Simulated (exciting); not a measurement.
# A series of single points on W

System: W (1 atom in the cell).
Method: Kohn-Sham DFT of a periodic cell, PBEsol, all-electron LAPW+lo, shipped species files, no spin polarisation (exciting sodium).

The 7 runs differ only in the geometry, by an even scaling of the cell at fixed fractional positions. The structure derives from an entry of the Crystallography Open Database.

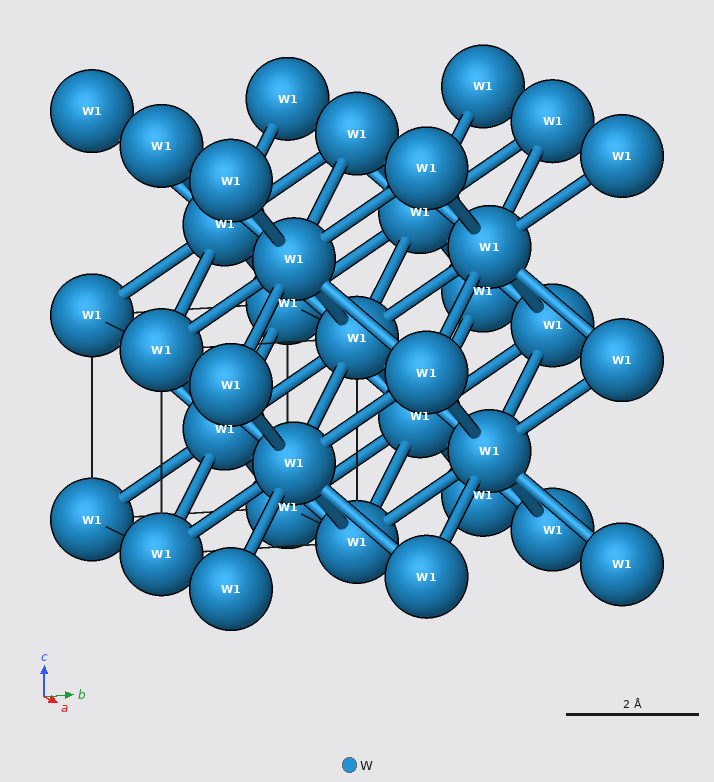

Figure 1. The structure of run 4 (ball-and-stick view of the cell 2 times as large as that of the calculation, set on its symmetry axes, repeated 2 × 2 × 2, seen slightly off an axis; atoms are numbered from 1 in the order of the input).

### Input of run 4
```
<input>
  <title>W</title>
  <structure speciespath="./" tshift="false">
    <crystal scale="1">
      <basevect>-2.990198684671 2.990198684671 2.990198684671</basevect>
      <basevect>2.990198684671 -2.990198684671 2.990198684671</basevect>
      <basevect>2.990198684671 2.990198684671 -2.990198684671</basevect>
    </crystal>
    <species speciesfile="W.xml" rmt="2.3">
      <atom coord="0.000000000000 0.000000000000 0.000000000000"/>
    </species>
  </structure>
  <groundstate do="fromscratch" ngridk="12 12 12" rgkmax="9" gmaxvr="14" lmaxapw="10" lmaxmat="10" lmaxvr="8" xctype="GGA_PBE_SOL" stype="Fermi Dirac" swidth="0.00183747" nempty="12" ValenceRelativity="iora*" epsengy="1e-05" epspot="1e-05" maxscl="60" tforce="true" outputlevel="normal"/>
  <properties>
    <chargedensityplot>
      <plot3d>
        <box grid="14 14 14">
          <origin coord="0 0 0"/>
          <point coord="1 0 0"/>
          <point coord="0 1 0"/>
          <point coord="0 0 1"/>
        </box>
      </plot3d>
    </chargedensityplot>
    <elfplot>
      <plot3d>
        <box grid="14 14 14">
          <origin coord="0 0 0"/>
          <point coord="1 0 0"/>
          <point coord="0 1 0"/>
          <point coord="0 0 1"/>
        </box>
      </plot3d>
    </elfplot>
    <exccplot>
      <plot3d>
        <box grid="14 14 14">
          <origin coord="0 0 0"/>
          <point coord="1 0 0"/>
          <point coord="0 1 0"/>
          <point coord="0 0 1"/>
        </box>
      </plot3d>
    </exccplot>
  </properties>
</input>
```

Command:
```bash
OMP_NUM_THREADS=1 exciting_smp
```

Run 6 has the same physical settings and fractional positions; its lattice vectors (Å) are:
```
  -1.603168    1.603168    1.603168
   1.603168   -1.603168    1.603168
   1.603168    1.603168   -1.603168
```

### Results, with one run withheld

| run | volume per atom (Å³) | free energy per atom, from the lowest run given (meV) |
| --- | --- | --- |
| 1 | 14.897 | 43.59 |
| 2 | 15.214 | 14.99 |
| 3 | 15.531 | 0.35 |
| 4 | 15.848 | 0.00 |
| 5 | 16.165 | 11.11 |
| 6 | 16.482 | ? |
| 7 | 16.798 | 65.52 |

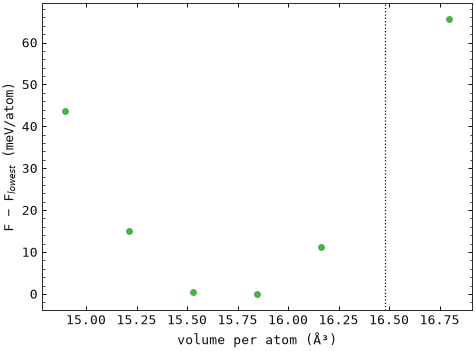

Figure 2. Free energy per atom of the runs given; the dotted line marks run 6.

Estimate the energy of run 6 from the others.

A cubic polynomial in V^(−2/3) (the Birch–Murnaghan form), fitted to the 6 runs given, misses them by at most 0.29 meV per atom. With x = V^(−2/3) − 0.15934 Å⁻², it reads F = −1.3586 − 256.65 x + 1.3716e+06 x² − 7.0905e+05 x³ (meV per atom). At run 6 it gives 33.40 meV per atom, and the run itself gives 33.51. The fit has its minimum at 15.708 Å³ per atom, where V d²F/dV² gives 316 GPa: the bulk modulus at this level, since symmetry fixes the shape and the positions.

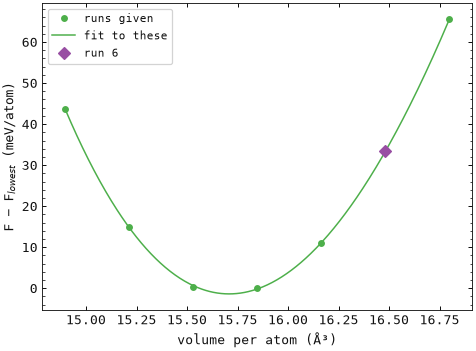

Figure 3. The fit and the withheld run.

### Some lines of the output (run 6)
```
[...]
 Absolute change in total energy   (target) :  0.214949E-04  ( 0.100000E-04)
 Total energy                               :    -16161.40179139
 Fermi energy                               :         0.53824328
 DOS at Fermi energy (states/Ha/cell)       :        15.14137626
 Absolute change in total energy   (target) :  0.205627E-04  ( 0.100000E-04)
 Total energy                               :    -16161.40178539
 Fermi energy                               :         0.53824329
 DOS at Fermi energy (states/Ha/cell)       :        15.14139457
 Absolute change in total energy   (target) :  0.600059E-05  ( 0.100000E-04)
 Total energy                               :    -16161.40177829
 DOS at Fermi energy (states/Ha/cell)       :        15.14141862
 Absolute change in total energy   (target) :  0.710394E-05  ( 0.100000E-04)
 Total energy                               :    -16161.40178621
 DOS at Fermi energy (states/Ha/cell)       :        15.14139713
```

Notes: Spin–orbit coupling is left out, which matters for W.

Wall time of the runs: PBEsol equation of state (6 runs), 25 to 38 s each; PBEsol single point, 47 s. They ran on one thread of Arm Neoverse V2. Each time covers all that its run computed. The hosts were shared, so the times are rough.
